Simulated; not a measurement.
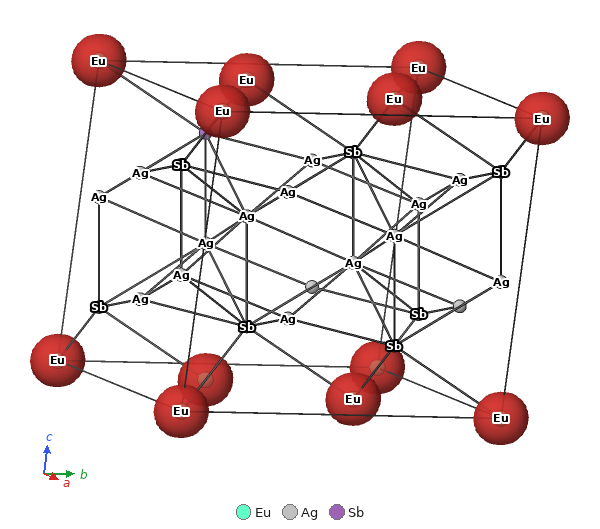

EuAg$_{4}$Sb$_{2}$. Isosurface of the magnetisation density (up minus down) at +1 e/Å³ (red), seen slightly off an axis. Sticks mark near contacts.

Space group R-3m; no Hubbard U on the f states and no spin–orbit coupling; spin-polarised.

All numbers below come from an electronic-structure code, DFT PBE, scalar-relativistic, plane waves, PAW.

In a PAW calculation such maps are meaningful between the atoms, not at the nuclei.

```
CELL_PARAMETERS angstrom
0.00000 -8.24036 0.00000
7.13636 -4.12018 0.00000
0.00000 -2.74679 8.22147
ATOMIC_POSITIONS crystal
Eu 0.66667 0.66667 0.00000
Eu 0.33333 0.33333 0.00000
Eu 0.00000 0.00000 0.00000
Ag 0.52316 0.66667 0.43052
Ag 0.18983 0.33333 0.43052
Ag 0.85649 0.00000 0.43052
Ag 0.81017 0.66667 0.56948
Ag 0.47684 0.33333 0.56948
Ag 0.14351 0.00000 0.56948
Ag 0.23319 0.66667 0.30042
Ag 0.89986 0.33333 0.30042
Ag 0.56653 0.00000 0.30042
Ag 0.10014 0.66667 0.69958
Ag 0.76681 0.33333 0.69958
Ag 0.43347 0.00000 0.69958
Sb 0.40719 0.66667 0.77842
Sb 0.07386 0.33333 0.77842
Sb 0.74053 0.00000 0.77842
Sb 0.92614 0.66667 0.22158
Sb 0.59281 0.33333 0.22158
Sb 0.25947 0.00000 0.22158
```

### Which atoms carry the moments, and with what signs?

The spin density sits on Eu: +6.8 μB (×3) in one cell of 21 atoms: parallel moments (a ferromagnetic arrangement) in this solution. The cell of the calculation (21 atoms) carries 20.7 μB of net spin moment.

Time and hardware: the PBE single point behind this (21 atoms in its input) took 69 s (wall time) on 8 threads of Arm Neoverse V1, with a peak memory of 4.7 GiB. Command: `dft run input.yaml --threads 8 --pin off --max-ram 14336MiB --backend cpu --events-out ev --progress --plain --runs-dir out`. The host was shared, so the time is rough. The program was a development build.
